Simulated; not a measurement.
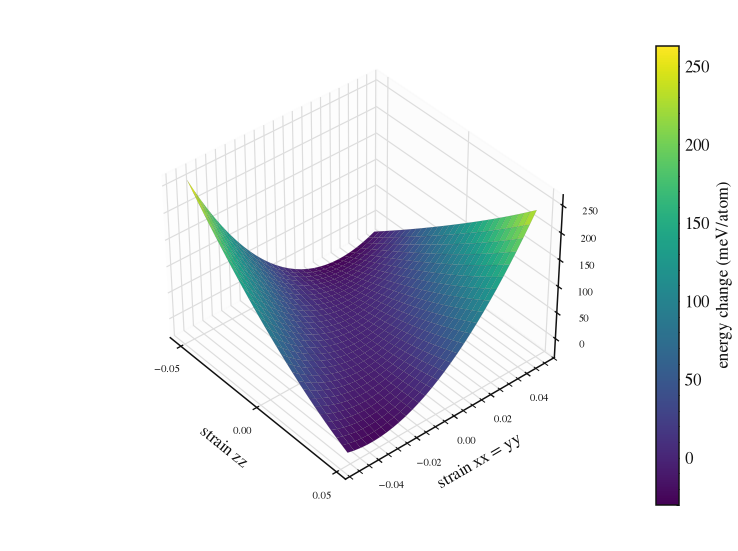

The figure shows the map of the energy change over strain zz and strain xx = yy.

Calculation: biaxial strain in the xy plane and strain along z of a crystal, fractional coordinates fixed, by plane-wave density functional theory with PAW datasets, free energies less that of the undisturbed cell, pressure positive in compression. Level: r2SCAN, no spin polarisation.

Question: For which of these solids was it computed?
A. Al, P6_3/mmc (No. 194), 16.7 Å³/atom
B. Ta, Fm-3m (No. 225), 18.8 Å³/atom
C. GaN, P6_3mc (No. 186), 11.3 Å³/atom

Answer: B, Ta: energy change from −31 meV/atom to 263 meV/atom. The others give: Al, energy change from −9 meV/atom to 121 meV/atom; GaN, energy change from 0 meV/atom to 200 meV/atom.

For Al, limits of the calculation: reference crystal is not relaxed.

For GaN, limits of the calculation: reference crystal is not relaxed.

For Ta, limits of the calculation: reference crystal is not relaxed.

Timing: 75 of the runs behind this (r2SCAN single point) took 5.3 to 47 s of wall time each (median 16 s), on 1 to 2 threads of various Arm Neoverse and Intel Xeon processors. The hosts were shared, so the times are rough. The program was a development build.
